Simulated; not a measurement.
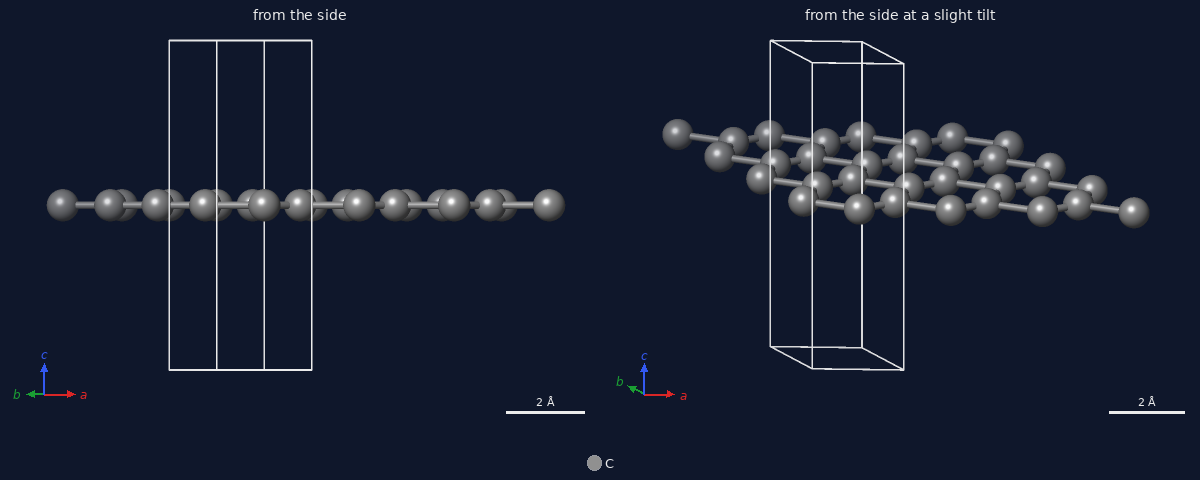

A ball-and-stick picture of a periodic sheet, seen from the side and from the side at a slight tilt. The surface normal points up in side views; the box is the simulation cell. 4×4 cells are drawn in the plane, with atoms at the edges repeated.

The cell holds 2 C.

> What is its extent along the surface normal?

About 0.0 Å from the lowest to the highest atom, with about 9 Å of vacuum to the next image.

> Give the coordination of the atoms.

The C atoms are each bonded to three C at about 1.2 to 1.7 Å. The contacts within bonding distance build C layers parallel to the surface.

Provenance: a structure listed in the Materials Project. The cell was then strained or its atoms displaced on purpose. It was the input of a calculation with the program.

At this level of theory the run's own cell isn't at rest (compressed, at 15 GPa and forces up to 17.7 eV/Å), so its distances can differ from those at equilibrium, the more so the softer the solid.

Cost: the LDA single point behind this (2 atoms in its input) took 57 s (wall time) on one thread of Intel Xeon at 2.5 GHz (Skylake/Cascade Lake), with a peak memory of 0.7 GiB. The host was shared, and the program was a development build.
